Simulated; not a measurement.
# Geometry relaxation of InAs (part 1 of 2)

System: InAs (slab, 16 atoms in the cell).
Method: DFT PBE, scalar-relativistic, plane waves, PAW, no spin polarisation.

The structure derives from an entry of the Crystallography Open Database. The input holds or restrains some coordinates. It belongs to a series of runs on one base structure; here: clean slab, lower planes held.

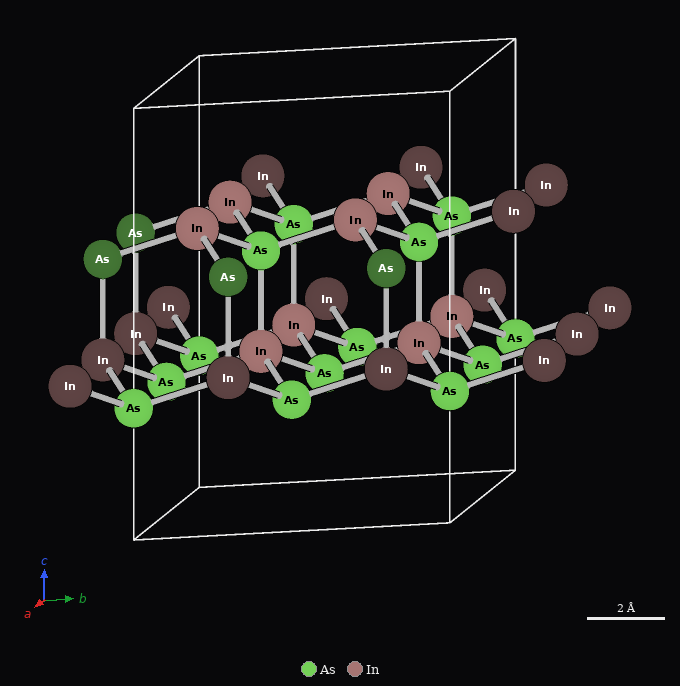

*The input geometry (ball-and-stick view of the cell of the calculation, with the vacuum cut short, seen slightly off an axis; neighbours outside the cell are drawn fainter). An atom can appear more than once, as a periodic image.*

### Input file
```yaml
crystal:
  lattice:
    - [8.7493989414, 0.0, 0.0]
    - [-4.3746994707, 7.5772017511, 0.0]
    - [0.0, 0.0, 20.4649089505]
  atoms:
    - { symbol: As, position: [0.5, 0.0, 0.3909130512] }
    - { symbol: As, position: [0.5, 0.5, 0.3909130512] }
    - { symbol: As, position: [0.0, 0.0, 0.3909130512] }
    - { symbol: As, position: [0.0, 0.5, 0.3909130512] }
    - { symbol: In, position: [0.1666666667, 0.8333333333, 0.4345478307] }
    - { symbol: In, position: [0.1666666667, 0.3333333333, 0.4345478307] }
    - { symbol: In, position: [0.6666666667, 0.8333333333, 0.4345478307] }
    - { symbol: In, position: [0.6666666667, 0.3333333333, 0.4345478307] }
    - { symbol: As, position: [0.6666666667, 0.8333333333, 0.5654521693] }
    - { symbol: As, position: [0.6666666667, 0.3333333333, 0.5654521693] }
    - { symbol: As, position: [0.1666666667, 0.8333333333, 0.5654521693] }
    - { symbol: As, position: [0.1666666667, 0.3333333333, 0.5654521693] }
    - { symbol: In, position: [0.3333333333, 0.6666666667, 0.6090869488] }
    - { symbol: In, position: [0.3333333333, 0.1666666667, 0.6090869488] }
    - { symbol: In, position: [0.8333333333, 0.6666666667, 0.6090869488] }
    - { symbol: In, position: [0.8333333333, 0.1666666667, 0.6090869488] }
basis:
  ecutwfc: 420
kpoints:
  mp_grid: { grid: [3, 3, 1] }
hamiltonian:
  xc: pbe
scf:
  occupations: { method: gaussian, width: 0.1 }
output:
  forces: true
  eigenvalues: true
  write_density: true
  write_potential: true
  elf: true
  volumetric_format: npy
relax:
  adjacent_minimum: "off"
  f_tol: 0.03
  max_steps: 70
  constraints: [{ sites: [0, 1, 2, 3, 4, 5, 6, 7] }]
efield:
  axis: 3
  dipole_correction: true
  ramp_width: 0.04
```

Run on 4 threads of Intel Xeon @ 2.50GHz (Skylake/Cascade Lake), 192 GiB of memory available, shared host.

Launched with:
```bash
dft run input.yaml --threads 4 --pin off --max-ram 10240MiB --backend cpu --events-out ev --progress --plain --runs-dir out
```

### Log
```
Engine: dft, x86_64-unknown-linux-gnu
Pseudopotentials: kind: paw
Pseudopotential: As, paw, valence charge 15, recommended cutoff 420 eV (normal), As.paw
Pseudopotential: In, paw, valence charge 13, recommended cutoff 420 eV (normal), In.paw
Functional definition: PBE
  parameter kappa = 0.804
  parameter beta = 0.06672455060314922
  exchange = pbe_x(kappa = kappa, mu = beta*pi^2/3)
  correlation = pbe_c(beta = beta)
Crystal: 16 atoms, lattice volume = 1356.741 Å³
Basis set: ecut = 420 eV, 26559 PW (Γ), exchange–correlation on 120×120×288 points (8 copies of the dense FFT grid, shifted against one another)
Bands: 135, of which v1, the nominal top of the filled ones, is band 112 counted from 1 (111 counted from 0)
Symmetry: 24 space group operations
Space group: P3m1 (ITA 156), of the structure as read, at distance tolerance 1.1e-4 Å
k-points: 3 of 9 (time reversal used)
Non-local potential: As, projectors of the file, l = 0: 2, l = 1: 2, l = 2: 3, l = 3: 1
Non-local potential: In, projectors of the file, l = 0: 2, l = 1: 2, l = 2: 2, l = 3: 2
PAW form: soft (Blöchl's): semilocal exchange-correlation on the pseudo side does not see the compensation charge
PAW one-centre angular grid: As, 590 points (default); XC on 64 Gauss nodes
PAW one-centre angular grid: In, 590 points (default); XC on 64 Gauss nodes
Initial density: superposition of atomic densities (neutral atoms: chi_scale 0, normalization atom), corrected by the library's trained network
Initial wavefunctions: pseudopotential atomic-orbital guess
Functional: x = pbe(κ = 0.804, μ = 0.2195149727645171), c = pbe(β = 0.06672455060314922)
SCF iter   1: F=—  HF=-83629.977680 eV  |F-HF|=—  |Δ(HF+E_count)|=         —  Δρ=2.14e-3  dr2=5.13e-1  ethr=1.77e-3  p=0.721 e·Å  D=9.62e-2 V/Å  ΔV_dip=-1.97 eV  dr2_dipole=1.31e-1  V_vac-E_F(+/−)=3.25/5.22 eV  ⟨swp⟩=6.0  Hψ=1601  notcnv=0  defer=8
efield: sawtooth ramp at fractional position 0.9800 (placed from the atoms, in the widest stretch of the axis that holds none; the zero of the levels goes with the place), width 0.0400; the density the first Hamiltonian is built on has a dipole p = 0.721 e·Å; the dipole correction subtracts the counter field D = 9.62e-2 V/Å, which shifts the + side's vacuum level by -1.97 eV against the − side's; the planar-averaged density in the ramp window peaks in size at 3.7e-6 e/Å³
preconditioner: auto → Resta (q_TF=auto, 2.021 Å⁻¹)  ε∞=1.9  [insulator: Δε(μ)=0.338 eV  Ē_g=12.992 eV  σ=0.100 eV  W_gap=0.98  n_scr=186 (ndim 8)  ℏωp=12.1 eV  f_vac=0.614  D(μ)=0.33/eV (n_scr^D=0)  ε∞_Penn≈1.9  vacuum switching on, ρ_ref=1.2e-2 e/Å³]
SCF iter   2: F=—  HF=-83630.758250 eV  |F-HF|=—  |Δ(HF+E_count)|=   7.81e-1  Δρ=9.37e-3  dr2=2.01e1  ethr=2.29e-4  p=1.119 e·Å  D=1.49e-1 V/Å  ΔV_dip=-3.05 eV  dr2_dipole=8.93e0  V_vac-E_F(+/−)=2.69/5.75 eV  ⟨swp⟩=3.0  Hψ=638  notcnv=0  defer=40  recentre
preconditioner: auto → LDOS  [insulator: Δε(μ)=0.153 eV  Ē_g=12.875 eV  σ=0.100 eV  W_gap=0.71  n_scr=186 (ndim 8)  ℏωp=12.1 eV  f_vac=0.614  D(μ)=13.01/eV (n_scr^D=50)  ε∞_Penn≈1.9  β→1.0]
SCF iter   3: F=—  HF=-83629.951026 eV  |F-HF|=—  |Δ(HF+E_count)|=   8.07e-1  Δρ=1.71e-3  dr2=3.54e-1  ethr=2.29e-4  p=0.731 e·Å  D=9.75e-2 V/Å  ΔV_dip=-2.00 eV  dr2_dipole=9.04e-2  V_vac-E_F(+/−)=3.23/5.23 eV  ⟨swp⟩=3.0  Hψ=635  notcnv=0  defer=37
SCF iter   4: F=—  HF=-83629.922704 eV  |F-HF|=—  |Δ(HF+E_count)|=   2.83e-2  Δρ=1.24e-3  dr2=8.93e-2  ethr=1.58e-4  p=0.764 e·Å  D=1.02e-1 V/Å  ΔV_dip=-2.08 eV  dr2_dipole=7.95e-3  V_vac-E_F(+/−)=3.17/5.26 eV  ⟨swp⟩=1.0  Hψ=435  notcnv=0  defer=12
SCF iter   5: F=—  HF=-83629.909561 eV  |F-HF|=—  |Δ(HF+E_count)|=   1.31e-2  Δρ=6.41e-4  dr2=4.12e-2  ethr=3.99e-5  p=0.782 e·Å  D=1.04e-1 V/Å  ΔV_dip=-2.13 eV  dr2_dipole=1.77e-2  V_vac-E_F(+/−)=3.13/5.26 eV  ⟨swp⟩=2.0  Hψ=453  notcnv=0  defer=12
SCF iter   6: F=—  HF=-83629.907316 eV  |F-HF|=—  |Δ(HF+E_count)|=   2.25e-3  Δρ=2.40e-4  dr2=2.14e-3  ethr=1.84e-5  p=0.762 e·Å  D=1.02e-1 V/Å  ΔV_dip=-2.08 eV  dr2_dipole=3.38e-4  V_vac-E_F(+/−)=3.17/5.24 eV  ⟨swp⟩=1.0  Hψ=369  notcnv=0  defer=12
SCF iter   7: F=—  HF=-83629.907230 eV  |F-HF|=—  |Δ(HF+E_count)|=   8.61e-5  Δρ=8.70e-5  dr2=2.66e-4  ethr=9.54e-7  p=0.753 e·Å  D=1.00e-1 V/Å  ΔV_dip=-2.06 eV  dr2_dipole=2.86e-6  V_vac-E_F(+/−)=3.18/5.23 eV  ⟨swp⟩=2.0  Hψ=562  notcnv=0  defer=36
SCF iter   8: F=—  HF=-83629.907202 eV  |F-HF|=—  |Δ(HF+E_count)|=   2.75e-5  Δρ=3.27e-5  dr2=1.07e-4  ethr=1.19e-7  p=0.750 e·Å  D=1.00e-1 V/Å  ΔV_dip=-2.05 eV  dr2_dipole=4.65e-5  V_vac-E_F(+/−)=3.18/5.22 eV  ⟨swp⟩=2.0  Hψ=455  notcnv=0  defer=36
SCF iter   9: F=—  HF=-83629.907199 eV  |F-HF|=—  |Δ(HF+E_count)|=   2.96e-6  Δρ=1.63e-5  dr2=6.21e-5  ethr=4.80e-8  p=0.750 e·Å  D=1.00e-1 V/Å  ΔV_dip=-2.05 eV  dr2_dipole=2.89e-5  V_vac-E_F(+/−)=3.18/5.22 eV  ⟨swp⟩=1.0  Hψ=369  notcnv=0  defer=36
SCF iter  10: F=-83629.907197 eV  HF=-83629.907197 eV  |F-HF|=8.12e-8  |Δ(HF+E_count)|=   2.50e-6  Δρ=3.41e-6  dr2=2.91e-7  ethr=1.00e-8  p=0.748 e·Å  D=9.98e-2 V/Å  ΔV_dip=-2.04 eV  dr2_dipole=8.47e-9  V_vac-E_F(+/−)=3.18/5.22 eV  ⟨swp⟩=21.7  Hψ=3621  notcnv=0
SCF 1 converged in 10 iterations: F = -83629.907197 eV  dr2 = 2.91e-7
  greatest PAW one-centre occupation: 0.999 electrons in one spin orbital (limit 2), on the As atom at site 3 (counted from 0), in its partial waves of l = 2
relax step   1: F+E_penalty+E_count = -83629.90719652 eV  Δ(F+E_penalty+E_count) = +0.000e0 eV  max|allowed force component| = 9.680e-1 eV/Å  Δτ_max = 0.0000 Å  (10 SCF iters, dr2 threshold 2.25e-5 eV, accepted)
Initial density: handed on by an earlier stage of this run
Initial wavefunctions: those handed on with the density
iter 1 solved again at ethr=2.17e-4 eV; its pass at ethr=3.10e-3 eV (dr2=4.87e-1 eV) is discarded
SCF iter   1: F=—  HF=-83630.381663 eV  |F-HF|=—  |Δ(HF+E_count)|=         —  Δρ=3.31e-3  dr2=4.85e-1  ethr=2.17e-4  p=0.748 e·Å  D=9.98e-2 V/Å  ΔV_dip=-2.04 eV  dr2_dipole=1.17e-1  V_vac-E_F(+/−)=3.25/5.29 eV  ⟨swp⟩=1.0  Hψ=1354  notcnv=0  defer=36
efield: sawtooth ramp at fractional position 0.9800 (handed on by an earlier solve), width 0.0400; the density the first Hamiltonian is built on has a dipole p = 0.748 e·Å; the dipole correction subtracts the counter field D = 9.98e-2 V/Å, which shifts the + side's vacuum level by -2.04 eV against the − side's; the planar-averaged density in the ramp window peaks in size at 1.2e-7 e/Å³
preconditioner: auto → LDOS  [insulator: Δε(μ)=0.513 eV  Ē_g=13.008 eV  σ=0.100 eV  W_gap=0.50  n_scr=186 (ndim 8)  ℏωp=12.1 eV  f_vac=0.616  D(μ)=2.55/eV (n_scr^D=2)  ε∞_Penn≈1.9  β→1.0]
SCF iter   2: F=—  HF=-83630.380347 eV  |F-HF|=—  |Δ(HF+E_count)|=   1.32e-3  Δρ=2.55e-3  dr2=4.95e-1  ethr=2.17e-4  p=0.905 e·Å  D=1.21e-1 V/Å  ΔV_dip=-2.47 eV  dr2_dipole=1.30e-1  V_vac-E_F(+/−)=3.06/5.53 eV  ⟨swp⟩=2.0  Hψ=524  notcnv=0  defer=36
SCF iter   3: F=—  HF=-83630.313622 eV  |F-HF|=—  |Δ(HF+E_count)|=   6.67e-2  Δρ=5.20e-4  dr2=1.75e-2  ethr=2.17e-4  p=0.800 e·Å  D=1.07e-1 V/Å  ΔV_dip=-2.18 eV  dr2_dipole=4.32e-3  V_vac-E_F(+/−)=3.16/5.35 eV  ⟨swp⟩=2.0  Hψ=532  notcnv=0  defer=37
SCF iter   4: F=—  HF=-83630.312250 eV  |F-HF|=—  |Δ(HF+E_count)|=   1.37e-3  Δρ=1.18e-4  dr2=6.05e-4  ethr=7.83e-6  p=0.812 e·Å  D=1.08e-1 V/Å  ΔV_dip=-2.22 eV  dr2_dipole=1.40e-4  V_vac-E_F(+/−)=3.15/5.37 eV  ⟨swp⟩=2.0  Hψ=525  notcnv=0  defer=37
SCF iter   5: F=-83630.312219 eV  HF=-83630.312223 eV  |F-HF|=3.11e-6  |Δ(HF+E_count)|=   2.74e-5  Δρ=3.19e-5  dr2=2.34e-5  ethr=2.61e-8  p=0.813 e·Å  D=1.08e-1 V/Å  ΔV_dip=-2.22 eV  dr2_dipole=3.86e-7  V_vac-E_F(+/−)=3.15/5.37 eV  ⟨swp⟩=20.0  Hψ=4189  notcnv=0
SCF 2 converged in 5 iterations: F = -83630.312219 eV  dr2 = 2.34e-5
relax step   2: F+E_penalty+E_count = -83630.31221944 eV  Δ(F+E_penalty+E_count) = -4.050e-1 eV  max|allowed force component| = 4.855e-2 eV/Å  Δτ_max = 0.1914 Å  (5 SCF iters, dr2 threshold 5.86e-5 eV, accepted)
SCF iter   1: F=—  HF=-83630.323849 eV  |F-HF|=—  |Δ(HF+E_count)|=         —  Δρ=1.57e-3  dr2=4.78e-2  ethr=5.39e-4  p=0.813 e·Å  D=1.08e-1 V/Å  ΔV_dip=-2.22 eV  dr2_dipole=7.59e-3  V_vac-E_F(+/−)=3.14/5.36 eV  ⟨swp⟩=4.0  Hψ=811  notcnv=0  defer=32
efield: sawtooth ramp at fractional position 0.9800 (handed on by an earlier solve), width 0.0400; the density the first Hamiltonian is built on has a dipole p = 0.813 e·Å; the dipole correction subtracts the counter field D = 1.08e-1 V/Å, which shifts the + side's vacuum level by -2.22 eV against the − side's; the planar-averaged density in the ramp window peaks in size at 3.4e-7 e/Å³
preconditioner: auto → LDOS  [insulator: Δε(μ)=0.340 eV  Ē_g=12.985 eV  σ=0.100 eV  W_gap=0.50  n_scr=186 (ndim 8)  ℏωp=12.1 eV  f_vac=0.611  D(μ)=2.51/eV (n_scr^D=2)  ε∞_Penn≈1.9  β→1.0]
SCF iter   2: F=—  HF=-83630.328881 eV  |F-HF|=—  |Δ(HF+E_count)|=   5.03e-3  Δρ=9.79e-4  dr2=4.73e-2  ethr=2.13e-5  p=0.789 e·Å  D=1.05e-1 V/Å  ΔV_dip=-2.15 eV  dr2_dipole=5.04e-3  V_vac-E_F(+/−)=3.20/5.35 eV  ⟨swp⟩=2.0  Hψ=702  notcnv=0  defer=37
SCF iter   3: F=—  HF=-83630.319019 eV  |F-HF|=—  |Δ(HF+E_count)|=   9.86e-3  Δρ=2.23e-4  dr2=1.66e-3  ethr=2.11e-5  p=0.807 e·Å  D=1.08e-1 V/Å  ΔV_dip=-2.20 eV  dr2_dipole=3.06e-5  V_vac-E_F(+/−)=3.15/5.35 eV  ⟨swp⟩=2.0  Hψ=582  notcnv=0  defer=37
SCF iter   4: F=—  HF=-83630.318861 eV  |F-HF|=—  |Δ(HF+E_count)|=   1.58e-4  Δρ=5.60e-5  dr2=1.19e-4  ethr=7.41e-7  p=0.811 e·Å  D=1.08e-1 V/Å  ΔV_dip=-2.21 eV  dr2_dipole=2.32e-5  V_vac-E_F(+/−)=3.14/5.36 eV  ⟨swp⟩=2.0  Hψ=585  notcnv=0  defer=37
SCF iter   5: F=—  HF=-83630.318859 eV  |F-HF|=—  |Δ(HF+E_count)|=   2.80e-6  Δρ=1.47e-5  dr2=3.75e-6  ethr=5.31e-8  p=0.810 e·Å  D=1.08e-1 V/Å  ΔV_dip=-2.21 eV  dr2_dipole=1.02e-6  V_vac-E_F(+/−)=3.14/5.35 eV  ⟨swp⟩=2.0  Hψ=525  notcnv=0  defer=37
SCF iter   6: F=—  HF=-83630.319092 eV  |F-HF|=—  |Δ(HF+E_count)|=   2.33e-4  Δρ=6.47e-6  dr2=6.88e-7  ethr=1.67e-9  p=0.811 e·Å  D=1.08e-1 V/Å  ΔV_dip=-2.21 eV  dr2_dipole=3.68e-8  V_vac-E_F(+/−)=3.14/5.36 eV  ⟨swp⟩=2.3  Hψ=597  notcnv=0  defer=37
iter 7 did not close the SCF: its close was put off until two iterations running show no level that it waits for move by more than its bar (scf_convergence_deferred on its scf_iter line)
SCF iter   7: F=-83630.319092 eV  HF=-83630.319092 eV  |F-HF|=2.96e-8  |Δ(HF+E_count)|=   2.27e-7  Δρ=1.25e-6  dr2=4.66e-8  ethr=4.46e-11  p=0.811 e·Å  D=1.08e-1 V/Å  ΔV_dip=-2.21 eV  dr2_dipole=9.90e-9  V_vac-E_F(+/−)=3.14/5.36 eV  ⟨swp⟩=16.0  Hψ=3196  notcnv=0
iter 8 did not close the SCF: its close was put off until two iterations running show no level that it waits for move by more than its bar (scf_convergence_deferred on its scf_iter line)
SCF iter   8: F=-83630.319092 eV  HF=-83630.319092 eV  |F-HF|=2.87e-9  |Δ(HF+E_count)|=   5.12e-8  Δρ=3.51e-7  dr2=9.01e-9  ethr=2.08e-11  p=0.811 e·Å  D=1.08e-1 V/Å  ΔV_dip=-2.21 eV  dr2_dipole=3.79e-9  V_vac-E_F(+/−)=3.14/5.36 eV  ⟨swp⟩=7.0  Hψ=2426  notcnv=0
SCF iter   9: F=-83630.319092 eV  HF=-83630.319092 eV  |F-HF|=1.46e-11  |Δ(HF+E_count)|=   5.73e-9  Δρ=1.46e-7  dr2=1.59e-9  ethr=4.02e-12  p=0.811 e·Å  D=1.08e-1 V/Å  ΔV_dip=-2.21 eV  dr2_dipole=5.97e-10  V_vac-E_F(+/−)=3.14/5.36 eV  ⟨swp⟩=6.7  Hψ=2291  notcnv=0
SCF 3 converged in 9 iterations: F = -83630.319092 eV  dr2 = 1.59e-9
relax step   3: F+E_penalty+E_count = -83630.31909236 eV  Δ(F+E_penalty+E_count) = -6.873e-3 eV  max|allowed force component| = 2.217e-2 eV/Å  Δτ_max = 0.0827 Å  (9 SCF iters, accepted)
```

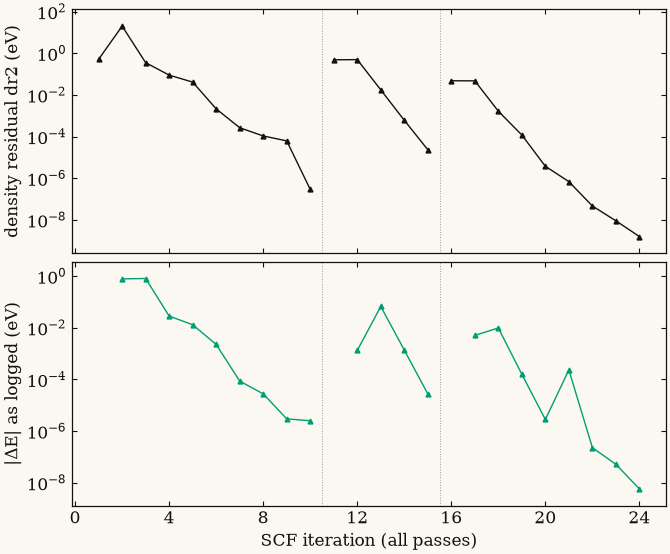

*Convergence of the self-consistent field: density residual dr2 and size of the energy change against the SCF iteration. The dotted lines part the SCF passes of the relaxation: geometry steps, rejected trials and re-solves on a re-selected basis.*

The passes take 10, 5 and 9 iterations.

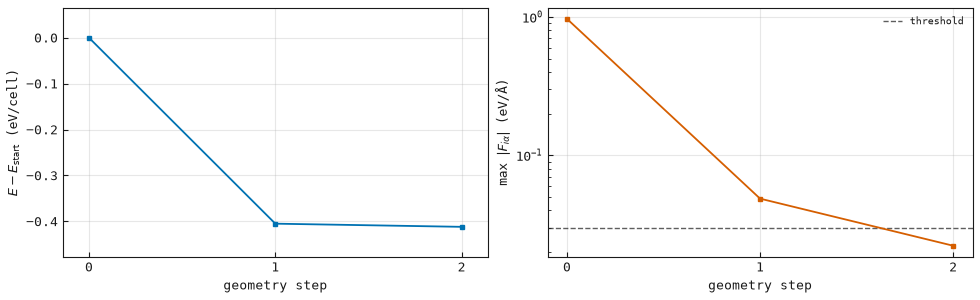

*Progress of the restrained relaxation, step by step (the first geometry is step 0 here and step 1 in the log).*

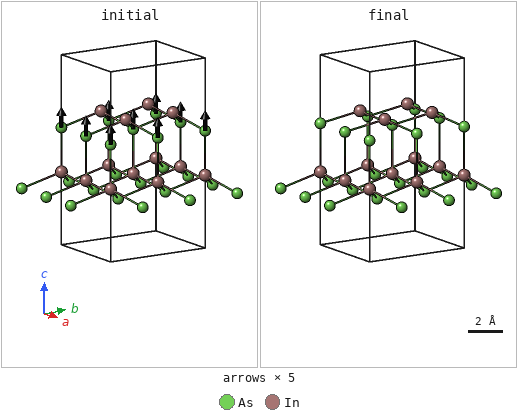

*Before (left) and after (right) the restrained relaxation, at one scale (ball-and-stick view of the cell of the calculation, with the vacuum cut short (origin shifted), with bonded neighbours outside it, seen slightly off an axis). The black arrows give the displacements, magnified 5 times.*

The largest moves, 0.25 Å, are those of As9, As10, As11 and As12. By element the largest moves are As 0.25 Å, In 0.01 Å. The cell doesn't change. Among the contacts that change: In5–As11 2.679 → 2.930 Å, As10–In14 2.679 → 2.608 Å. Among the angles that change: In8–As10–In14 109.5° → 104.5°, In14–As10–In15 109.5° → 114.0°, As9–In13–As11 109.5° → 114.0°. After 2 geometry steps the energy has fallen by 0.412 eV per cell of the calculation. Largest force component left free by the constraints: 0.97 eV/Å at the start, 0.022 eV/Å at the end. (Atoms are counted from 1 in the order of the input.)

```
SCF converged after 9 iterations
Free energy (F): -83630.319092 eV
Harris-Foulkes:  -83630.319092 eV  (|F-HF|=1.46e-11)
Internal energy: -83630.306553 eV  (E = F + TS)
E sigma→0 (E₀):  -83630.312823 eV
Entropy (-TS):   -0.012540 eV (-0.784 meV/atom)
Fermi energy:    -0.211409 eV
Dipole field:    D = 0.108168 V/Å  (p = 0.811021 e·Å, saw-weighted, corrected)
Work function:   Φ+ = 3.1415 eV   Φ− = 5.3552 eV
Levels:          The Fermi level and band energies are counted from a zero that moves with the ramp; work functions are not
--- Per-component energies (eV) ---
  E_band       = -4347.799764
  E_kinetic    = 2750.656972
  E_local      = -132259.090841  (includes V_loc(G=0)·N_el)
  E_nonlocal   = -2432.138373
  E_hartree    = 64783.419608
  E_xc         = -2347.702972
  E_vxc        = -1415.694702  (∫ρ·V_xc dr)
  E_paw        = -47912.498303  (= ΣΔE_a)
  E_vpaw       = -557.546616  (= ΣTr[D̂ρ^β])
  E_aug_tail   = 0.000275  (compensation charges beyond the density's cutoff)
  E_efield     = 0.043863  (sawtooth field / dipole correction)
  E_vefield    = -0.825582  (∫n·V_field dr)
  E_ewald      = 33787.003220
  E_smearing   = -0.012540  (= −TS)
  E_closure    = 0.000000  (closes the sum)
  Σ components = -83630.319092   (vs F -83630.319092, Δ=0.00e0)
```
